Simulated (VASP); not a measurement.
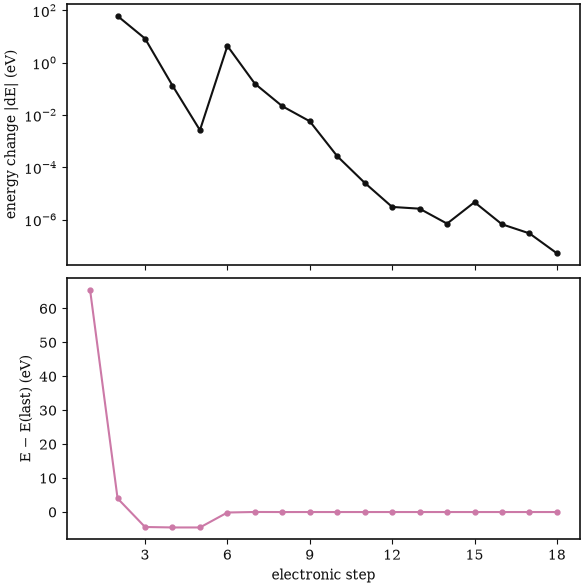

Convergence history. Electronic steps of a calculation: energy change |dE|, free energy less its last value. LiC (Immm, 4 atoms in the cell); VASP 6.6.1, DFT, r2SCAN, plane waves, PAW; cutoff 520 eV, 8×8×8 k-mesh, Gaussian smearing of 0.01 eV.

It converged, after 18 steps. The energy change falls unevenly and jumps up by a factor of two or more twice on the way down, most sharply at step 6 (by about 3 orders of magnitude). The jump at step 6 comes where the charge density, held fixed for the first 5 steps, starts to be updated. The energy change starts near 60 and ends near 5 × 10⁻⁸ eV.

Timing: the r2SCAN single point behind this (4 atoms in its input) took 4.4 min of wall time on one MPI rank of Intel Xeon Platinum 8488C. Launch command: `mpirun -np 1 vasp_std`. The host was shared with other jobs, which can slow a run.
